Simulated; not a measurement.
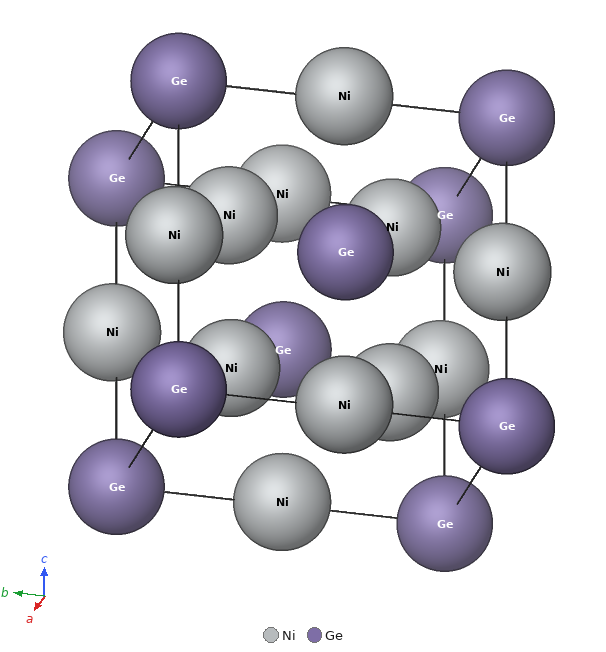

Spheres-only drawing of the structure, looking from a general direction. Lines trace the edges of the unit cell. Cell: a = 3.525 Å, b = 4.985 Å, c = 4.985 Å, α = 90.00°, β = 90.00°, γ = 90.00°.

What does the picture show?

The material is Ni3Ge. The cell has no symmetry but its translations (space group P1). It is a distorted form of a primitive cubic structure, space group Pm-3m (No. 221) within 0.25 Å: Cu₃Au (L1₂) type. In the cell are 6 Ni, 2 Ge, which makes 2 formula units. Each Ni atom is coordinated by eight Ni and four Ge (about 2.3 to 2.6 Å to Ni, 2.4 to 2.6 Å to Ge). Ge is linked to twelve Ni in a distorted cuboctahedral arrangement at about 2.4 to 2.6 Å.

The initial geometry was a structure listed in the Materials Project. The cell was then strained or its atoms displaced on purpose. It went into a calculation with the program.

At this level of theory the cell isn't at rest (force components up to 1.3 eV/Å), so its distances can differ from those at equilibrium, the more so the softer the solid.

Time and hardware: the PBEsol single point behind this (8 atoms in its input) took 2.4 min of wall time on 2 threads of Arm Neoverse V2, with a peak memory of 1.7 GiB. The host was shared with other jobs. The program was a development build.
